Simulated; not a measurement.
# Ta2CN (P4/mmm): equation of state

Aim: energy against volume of Ta2CN in PBEsol, for its equilibrium volume and stiffness.

All numbers are computed with an electronic-structure code; they aren't measurements. Logs are shortened: lines on timing, memory, paths and dates and some standing lists are left out, and cuts for length are marked.

### 1 The crystal as given

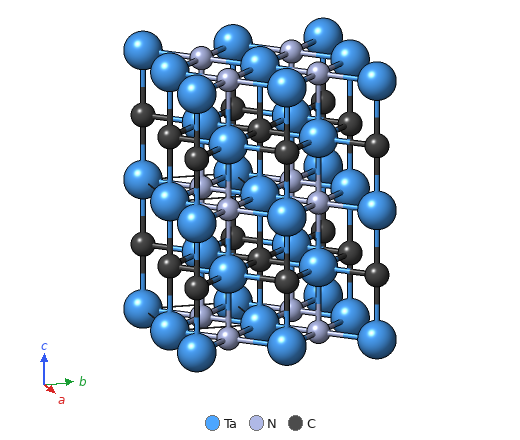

The structure, seen slightly off an axis (tantalum blue, nitrogen light blue, carbon dark grey).

The cell comes from a database or a generator and needn't be the stable form of this composition.

### 2 Single point, PBEsol, 10.37 Å³/atom (volume scaled by 0.94)

File input.yaml:

```yaml
crystal:
  lattice:
    - [3.0825292406, 0.0, 0.0]
    - [0.0, 3.0825292406, 0.0]
    - [0.0, 0.0, 4.3667009968]
  atoms:
    - { symbol: Ta, position: [0.5, 0.5, 0.5] }
    - { symbol: Ta, position: [0.0, 0.0, 0.0] }
    - { symbol: "N", position: [0.5, 0.5, 0.0] }
    - { symbol: C, position: [0.0, 0.0, 0.5] }
hamiltonian:
  xc: pbesol
  pseudopotentials: { kind: paw }
kpoints:
  mp_grid: { grid: [8, 8, 6] }
scf:
  occupations: { method: fermi_dirac, width: 0.05 }
output:
  forces: true
  stress: true
  eigenvalues: true
  write_density: true
  write_potential: true
  elf: true
  volumetric_format: npy
```

Potentials or basis: built-in PAW.

Command:

```bash
> dft run input.yaml --threads 2 --pin off --max-ram 5632MiB --backend cpu --events-out ev --progress --plain --runs-dir out
```

What it wrote:

```text
Warning: RAYON_NUM_THREADS=2 ignored (pool sized by the plan → 2); use --threads N
Engine: dft, x86_64-unknown-linux-gnu
Pseudopotentials: kind: paw
Pseudopotential: Ta, paw, valence charge 13, recommended cutoff 420 eV (normal), Ta.paw
Pseudopotential: N, paw, valence charge 5, recommended cutoff 420 eV (normal), N.paw
Pseudopotential: C, paw, valence charge 4, recommended cutoff 420 eV (normal), C.paw
Functional definition: PBEsol
  exchange = pbesol_x
  correlation = pbesol_c
Crystal: 4 atoms, lattice volume = 41.492 Å³
Basis set: ecut = 420 eV, 823 PW (Γ), exchange–correlation on 48×48×60 points (8 copies of the dense FFT grid, shifted against one another)
Bands: 22, of which v1, the nominal top of the filled ones, is band 18 counted from 1 (17 counted from 0)
Symmetry: 16 space group operations
Space group: P4/mmm (ITA 123), of the structure as read, at distance tolerance 3.5e-5 Å
k-points: 60 of 384
Non-local potential: Ta, projectors of the file, l = 0: 3, l = 1: 2, l = 2: 2, l = 3: 1
Non-local potential: N, projectors of the file, l = 0: 2, l = 1: 2, l = 2: 1
Non-local potential: C, projectors of the file, l = 0: 2, l = 1: 2, l = 2: 1
PAW form: soft (Blöchl's): semilocal exchange-correlation on the pseudo side does not see the compensation charge
PAW frozen core: Ta, regenerated for the run's functional, and the local potential with it (the file was generated under x = pbe(κ = 0.804, μ = 0.2195149727645171), c = pbe(β = 0.06672455060314922))
PAW frozen core: N, regenerated for the run's functional, and the local potential with it (the file was generated under x = pbe(κ = 0.804, μ = 0.2195149727645171), c = pbe(β = 0.06672455060314922))
PAW frozen core: C, regenerated for the run's functional, and the local potential with it (the file was generated under x = pbe(κ = 0.804, μ = 0.2195149727645171), c = pbe(β = 0.06672455060314922))
PAW one-centre angular grid: Ta, 590 points (default); XC on 64 Gauss nodes
PAW one-centre angular grid: N, 110 points (default); XC on 64 Gauss nodes
PAW one-centre angular grid: C, 110 points (default); XC on 64 Gauss nodes
Initial density: superposition of atomic densities (neutral atoms: chi_scale 0, normalization atom), corrected by the library's trained network
Initial wavefunctions: pseudopotential atomic-orbital guess
Functional: x = pbesol(κ = 0.804, μ = 0.12345679012345678), c = pbesol(β = 0.046)
SCF iter   1: F=—  HF=-20241.689823 eV  |F-HF|=—  |Δ(HF+E_count)|=         —  Δρ=1.46e-2  dr2=9.54e-2  ethr=1.77e-3  ⟨swp⟩=5.9  Hψ=12744  notcnv=0  defer=15
automatic band count: the SCF goes on with 26 bands, as 22 were too few: the levels above may hold too much charge
preconditioner: auto → Kerker (q_TF=auto, 2.652 Å⁻¹)  [metal: Δε(μ)=0.069 eV  Ē_g=11.040 eV  σ=0.050 eV  W_gap=0.33  n_scr=14 (ndim 8)  ℏωp=25.1 eV  f_vac=0.000  D(μ)=0.79/eV (n_scr^D=2)]
SCF iter   2: F=—  HF=-20241.666782 eV  |F-HF|=—  |Δ(HF+E_count)|=   2.30e-2  Δρ=2.88e-3  dr2=3.09e-3  ethr=2.73e-4  ⟨swp⟩=2.0  Hψ=2549  notcnv=0  defer=109
SCF iter   3: F=—  HF=-20241.666288 eV  |F-HF|=—  |Δ(HF+E_count)|=   4.94e-4  Δρ=1.26e-3  dr2=3.89e-4  ethr=8.84e-6  ⟨swp⟩=2.2  Hψ=1830  notcnv=0  defer=110
SCF iter   4: F=—  HF=-20241.666284 eV  |F-HF|=—  |Δ(HF+E_count)|=   3.87e-6  Δρ=2.55e-4  dr2=1.43e-5  ethr=1.11e-6  ⟨swp⟩=2.4  Hψ=1930  notcnv=0  defer=110
SCF iter   5: F=—  HF=-20241.666345 eV  |F-HF|=—  |Δ(HF+E_count)|=   6.11e-5  Δρ=4.21e-5  dr2=6.79e-7  ethr=4.09e-8  ⟨swp⟩=2.4  Hψ=2205  notcnv=0  defer=110
SCF iter   6: F=-20241.666345 eV  HF=-20241.666345 eV  |F-HF|=3.10e-8  |Δ(HF+E_count)|=   5.19e-8  Δρ=9.72e-6  dr2=4.75e-8  ethr=2.86e-10  ⟨swp⟩=12.8  Hψ=9979  notcnv=0
SCF 1 converged in 6 iterations: F = -20241.666345 eV  dr2 = 4.75e-8
SCF converged after 6 iterations
Free energy (F): -20241.666345 eV
Harris-Foulkes:  -20241.666345 eV  (|F-HF|=3.10e-8)
Internal energy: -20241.658948 eV  (E = F + TS)
E sigma→0 (E₀):  -20241.662647 eV
Entropy (-TS):   -0.007397 eV (-1.849 meV/atom)
Fermi energy:    21.773748 eV
--- Per-component energies (eV) ---
  E_band       = -81.174982
  E_kinetic    = 963.957765
  E_local      = -1086.995803  (includes V_loc(G=0)·N_el)
  E_nonlocal   = 107.857538
  E_hartree    = 371.225580
  E_xc         = -546.564913
  E_vxc        = -550.006613  (∫ρ·V_xc dr)
  E_paw        = -16764.352760  (= ΣΔE_a)
  E_vpaw       = -258.439882  (= ΣTr[D̂ρ^β])
  E_aug_tail   = 0.000363  (compensation charges beyond the density's cutoff)
  E_ewald      = -3287.263210
  E_core_change = 0.476492  (= ΣΔE_core)
  E_smearing   = -0.007397  (= −TS)
  E_closure    = 0.000000  (closes the sum)
  Σ components = -20241.666345   (vs F -20241.666345, Δ=0.00e0)
--- Forces (eV/Å), atoms counted from 1 ---
  atom   1  Ta     0.00000000     0.00000000     0.00000000
  atom   2  Ta     0.00000000     0.00000000     0.00000000
  atom   3  N      0.00000000    -0.00000000     0.00000000
  atom   4  C     -0.00000000     0.00000000     0.00000000
  max |Σ_I F_I| component: 3.61e-29 eV/Å
--- Stress (GPa, compression-positive) ---
       11.778087       0.000000       0.000000
        0.000000      11.778087       0.000000
        0.000000       0.000000      11.171490
  P = ⅓ Tr σ = 11.5759 GPa (115.759 kbar)
--- Band table (eV; the first three rows and the last of 60) ---
  k-point 0: bands = ["-47.3373", "-47.1000", "-14.3121", "-13.8871", "-13.8871", "-13.5046", "-13.4551", "-13.4551", "3.3754", "7.4656", "15.7547", "16.3666", "17.5262", "17.5262", "19.7165", "19.8333", "19.8627", "19.8627", "20.4771", "20.4771", "22.0605", "22.0713", "24.2174", "24.9938", "25.8077", "25.8077"]
  k-point 1: bands = ["-47.3354", "-47.1019", "-14.2659", "-13.8727", "-13.8727", "-13.5677", "-13.4701", "-13.4701", "3.5639", "7.6247", "15.1658", "16.5322", "17.3505", "17.3505", "17.9705", "19.4424", "19.4424", "19.4871", "21.3081", "21.3081", "22.1900", "23.5262", "24.0437", "25.6214", "25.7857", "25.7857"]
  k-point 2: bands = ["-47.3316", "-47.1059", "-14.1346", "-13.8402", "-13.8402", "-13.7325", "-13.5039", "-13.5039", "3.9805", "7.9658", "14.1948", "15.9281", "17.0126", "17.0646", "17.0646", "18.6795", "19.0674", "19.0674", "22.5258", "22.6944", "22.6944", "23.6005", "24.3416", "25.4355", "25.4355", "27.3171"]
  k-point 59: bands = ["-47.2860", "-47.0650", "-14.2300", "-14.2300", "-13.9327", "-13.9327", "-13.8534", "-13.8299", "4.8599", "9.4372", "14.3343", "15.0626", "15.0626", "15.8919", "16.2495", "16.2495", "21.8177", "21.8177", "23.0965", "23.0965", "25.6625", "25.9850", "26.2321", "26.7770", "26.8066", "28.6288"]
```

Run time: 1.4 s. Hardware: 2 threads of Intel Xeon 6975P-C (Granite Rapids), shared host; peak memory 0.38 GiB.

What came out:

- Free energy: -20241.6663 eV
- Pressure: 11.6 GPa
- Band gap on the k mesh: none (metal or under the smearing width)

Caveat: the pressure holds a Pulay correction of +0.4 GPa for the finite cutoff.

### 3 Single point, PBEsol, 10.59 Å³/atom (volume scaled by 0.96)

Edit input.yaml of step 2 so:

```diff
@@ -2,5 +2,5 @@
   lattice:
-    - [3.0825292406, 0.0, 0.0]
-    - [0.0, 3.0825292406, 0.0]
-    - [0.0, 0.0, 4.3667009968]
+    - [3.1042379082, 0.0, 0.0]
+    - [0.0, 3.1042379082, 0.0]
+    - [0.0, 0.0, 4.3974534255]
   atoms:
@@ -21,5 +21 @@
   eigenvalues: true
-  write_density: true
-  write_potential: true
-  elf: true
-  volumetric_format: npy
```

Potentials or basis: built-in PAW.

Command:

```bash
> dft run input.yaml --threads 2 --pin off --max-ram 5632MiB --backend cpu --events-out ev --progress --plain --runs-dir out
```

It took 1.1 s on 2 threads of Intel Xeon 6975P-C (Granite Rapids), shared host; peak memory 0.38 GiB.

It converged, with:

* Free energy: -20241.7076 eV
* Pressure: 3.5 GPa
* Band gap on the k mesh: none (metal or under the smearing width)

Caveat: the pressure holds a Pulay correction of +0.4 GPa for the finite cutoff.

### 4 Single point, PBEsol, 10.81 Å³/atom (volume scaled by 0.98)

Edit input.yaml of step 3 so:

```diff
@@ -2,5 +2,5 @@
   lattice:
-    - [3.1042379082, 0.0, 0.0]
-    - [0.0, 3.1042379082, 0.0]
-    - [0.0, 0.0, 4.3974534255]
+    - [3.125647122, 0.0, 0.0]
+    - [0.0, 3.125647122, 0.0]
+    - [0.0, 0.0, 4.4277816489]
   atoms:
```

Command:

```bash
> dft run input.yaml --threads 2 --pin off --max-ram 5632MiB --backend cpu --events-out ev --progress --plain --runs-dir out
```

Run time: 1.1 s. Hardware: 2 threads of Intel Xeon 6975P-C (Granite Rapids), shared host; peak memory 0.38 GiB.

Results (log left out):

| Quantity | Value |
| --- | --- |
| Free energy | -20241.7067 eV |
| Pressure | -3.7 GPa |
| Band gap on the k mesh | none (metal or under the smearing width) |

Caveat: the pressure holds a Pulay correction of +0.4 GPa for the finite cutoff.

### 5 Single point, PBEsol, 11.04 Å³/atom

Edit input.yaml of step 4 so:

```diff
@@ -2,5 +2,5 @@
   lattice:
-    - [3.125647122, 0.0, 0.0]
-    - [0.0, 3.125647122, 0.0]
-    - [0.0, 0.0, 4.4277816489]
+    - [3.146767, 0.0, 0.0]
+    - [0.0, 3.146767, 0.0]
+    - [0.0, 0.0, 4.4577]
   atoms:
```

Command:

```bash
> dft run input.yaml --threads 2 --pin off --max-ram 5632MiB --backend cpu --events-out ev --progress --plain --runs-dir out
```

It took 1.1 s on 2 threads of Intel Xeon 6975P-C (Granite Rapids), shared host; peak memory 0.37 GiB.

The run converged. Its results:

```
Free energy            : -20241.6681 eV
Pressure               : -10.2 GPa
Band gap on the k mesh : none (metal or under the smearing width)
```

Caveat: the pressure holds a Pulay correction of +0.4 GPa for the finite cutoff.

### 6 Single point, PBEsol, 11.26 Å³/atom (volume scaled by 1.02)

Edit input.yaml of step 5 so:

```diff
@@ -2,5 +2,5 @@
   lattice:
-    - [3.146767, 0.0, 0.0]
-    - [0.0, 3.146767, 0.0]
-    - [0.0, 0.0, 4.4577]
+    - [3.1676071239, 0.0, 0.0]
+    - [0.0, 3.1676071239, 0.0]
+    - [0.0, 0.0, 4.4872220524]
   atoms:
```

Potentials or basis: built-in PAW.

Command:

```bash
> dft run input.yaml --threads 2 --pin off --max-ram 5632MiB --backend cpu --events-out ev --progress --plain --runs-dir out
```

It took 1.1 s on 2 threads of Intel Xeon 6975P-C (Granite Rapids), shared host; peak memory 0.37 GiB.

The run converged. Its results:

```
Free energy            : -20241.5959 eV
Pressure               : -16.0 GPa
Band gap on the k mesh : none (metal or under the smearing width)
```

Caveat: the pressure holds a Pulay correction of +0.4 GPa for the finite cutoff.

### 7 Single point, PBEsol, 11.48 Å³/atom (volume scaled by 1.04)

Edit input.yaml of step 6 so:

```diff
@@ -2,5 +2,5 @@
   lattice:
-    - [3.1676071239, 0.0, 0.0]
-    - [0.0, 3.1676071239, 0.0]
-    - [0.0, 0.0, 4.4872220524]
+    - [3.1881765777, 0.0, 0.0]
+    - [0.0, 3.1881765777, 0.0]
+    - [0.0, 0.0, 4.5163606744]
   atoms:
@@ -21 +21,5 @@
   eigenvalues: true
+  write_density: true
+  write_potential: true
+  elf: true
+  volumetric_format: npy
```

Command:

```bash
> dft run input.yaml --threads 2 --pin off --max-ram 5632MiB --backend cpu --events-out ev --progress --plain --runs-dir out
```

It took 1.4 s on 2 threads of Intel Xeon 6975P-C (Granite Rapids), shared host; peak memory 0.39 GiB.

Results (log left out):

- Free energy: -20241.4933 eV
- Pressure: -21.2 GPa
- Band gap on the k mesh: none (metal or under the smearing width)

Caveat: the pressure holds a Pulay correction of +0.4 GPa for the finite cutoff.

### 8 Single point, PBEsol, 11.70 Å³/atom (volume scaled by 1.06)

Edit input.yaml of step 7 so:

```diff
@@ -2,5 +2,5 @@
   lattice:
-    - [3.1881765777, 0.0, 0.0]
-    - [0.0, 3.1881765777, 0.0]
-    - [0.0, 0.0, 4.5163606744]
+    - [3.2084839824, 0.0, 0.0]
+    - [0.0, 3.2084839824, 0.0]
+    - [0.0, 0.0, 4.5451280785]
   atoms:
@@ -21,5 +21 @@
   eigenvalues: true
-  write_density: true
-  write_potential: true
-  elf: true
-  volumetric_format: npy
```

Potentials or basis: built-in PAW.

Command:

```bash
> dft run input.yaml --threads 2 --pin off --max-ram 5632MiB --backend cpu --events-out ev --progress --plain --runs-dir out
```

What it wrote:

```text
Warning: RAYON_NUM_THREADS=2 ignored (pool sized by the plan → 2); use --threads N
[... 8 set-up lines as earlier in the session ...]
Crystal: 4 atoms, lattice volume = 46.789 Å³
Basis set: ecut = 420 eV, 919 PW (Γ), exchange–correlation on 48×48×64 points (8 copies of the dense FFT grid, shifted against one another)
Bands: 22, of which v1, the nominal top of the filled ones, is band 18 counted from 1 (17 counted from 0)
[... 1 set-up line as earlier in the session ...]
Space group: P4/mmm (ITA 123), of the structure as read, at distance tolerance 3.6e-5 Å
k-points: 60 of 384
[... 4 set-up lines as earlier in the session ...]
[... 22 lines left out ...]
Internal energy: -20241.354791 eV  (E = F + TS)
E sigma→0 (E₀):  -20241.359207 eV
Entropy (-TS):   -0.008833 eV (-2.208 meV/atom)
Fermi energy:    19.094208 eV
--- Per-component energies (eV) ---
  E_band       = -168.050984
  E_kinetic    = 945.724513
  E_local      = -1241.868598  (includes V_loc(G=0)·N_el)
  E_nonlocal   = 104.144285
  E_hartree    = 410.739536
  E_xc         = -540.716251
  E_vxc        = -542.413123  (∫ρ·V_xc dr)
  E_paw        = -16761.639257  (= ΣΔE_a)
  E_vpaw       = -255.117765  (= ΣTr[D̂ρ^β])
  E_aug_tail   = 0.000338  (compensation charges beyond the density's cutoff)
  E_ewald      = -3158.215850
  E_core_change = 0.476492  (= ΣΔE_core)
  E_smearing   = -0.008833  (= −TS)
  E_closure    = -0.000000  (closes the sum)
  Σ components = -20241.363624   (vs F -20241.363624, Δ=0.00e0)
--- Forces (eV/Å), atoms counted from 1 ---
  atom   1  Ta     0.00000000    -0.00000000     0.00000000
  atom   2  Ta    -0.00000000     0.00000000     0.00000000
  atom   3  N      0.00000000     0.00000000     0.00000000
  atom   4  C     -0.00000000    -0.00000000     0.00000000
  max |Σ_I F_I| component: 8.48e-30 eV/Å
--- Stress (GPa, compression-positive) ---
      -25.709678       0.000000       0.000000
        0.000000     -25.709678       0.000000
        0.000000       0.000000     -26.049442
  P = ⅓ Tr σ = -25.8229 GPa (-258.229 kbar)
--- Band table (eV; the first three rows and the last of 60) ---
  k-point 0: bands = ["-50.2700", "-50.0815", "-16.9771", "-16.7357", "-16.7357", "-16.4613", "-16.4059", "-16.4059", "1.6461", "5.6310", "13.3134", "14.4503", "15.1445", "15.1445", "17.2038", "17.4374", "17.4639", "17.4639", "17.8850", "17.8850", "19.3091", "19.3174", "21.1121", "21.2406", "22.4242", "22.4242"]
  k-point 1: bands = ["-50.2693", "-50.0822", "-16.9465", "-16.7279", "-16.7279", "-16.5003", "-16.4140", "-16.4140", "1.7879", "5.7426", "12.8506", "14.5961", "15.0077", "15.0077", "15.6223", "16.9963", "16.9963", "17.1488", "18.6885", "18.6885", "19.4184", "20.4159", "20.9698", "21.9976", "22.4163", "22.4163"]
  k-point 2: bands = ["-50.2679", "-50.0837", "-16.8602", "-16.7109", "-16.7109", "-16.6031", "-16.4314", "-16.4314", "2.0978", "5.9696", "12.1341", "13.7697", "14.7748", "14.7748", "15.0182", "16.4642", "16.6271", "16.6271", "19.7032", "19.8949", "19.8949", "20.6041", "20.8795", "22.1677", "22.1677", "23.6405"]
  k-point 59: bands = ["-50.2434", "-50.0609", "-16.9621", "-16.9621", "-16.7022", "-16.7022", "-16.6771", "-16.6738", "2.9035", "7.3752", "12.3732", "12.8468", "12.8468", "13.7695", "13.9600", "13.9600", "19.1452", "19.1452", "20.2387", "20.2387", "22.2894", "22.5461", "22.5804", "23.1837", "23.2149", "24.6502"]
```

Wall time 1.1 s (2 threads of Intel Xeon 6975P-C (Granite Rapids), shared host); peak memory 0.38 GiB.

What came out:

```
Free energy            : -20241.3636 eV
Pressure               : -25.8 GPa
Band gap on the k mesh : none (metal or under the smearing width)
```

Caveat: the pressure holds a Pulay correction of +0.4 GPa for the finite cutoff.

### 9 Equation of state, PBEsol

Potentials or basis: built-in PAW.

This step only gathers the single runs of the series.

What came out:

```
Equilibrium volume                        : 10.70 Å³/atom
Bulk modulus at fixed shape and positions : 351 GPa
Pressure derivative of the bulk modulus   : 4.3
```

Energy against volume, from the lowest point:
```csv
volume (Å³/atom),energy (meV/atom)
10.373,10.30
10.594,0.00
10.814,0.21
11.035,9.85
11.256,27.92
11.477,53.55
11.697,85.98
```

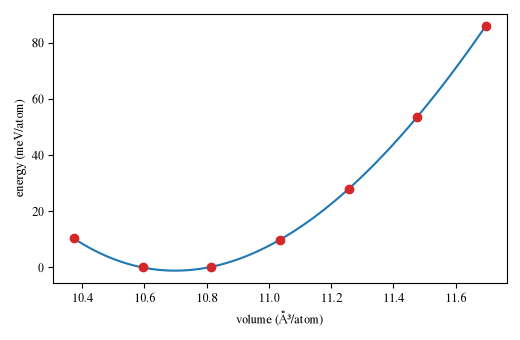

E(V) and its fit.

Caveat: the cell was scaled at fixed shape and fractional positions, which overstates the stiffness of a crystal with free parameters, most of all of layers and chains. The run has no spin-orbit coupling, so splittings on Ta are missing.
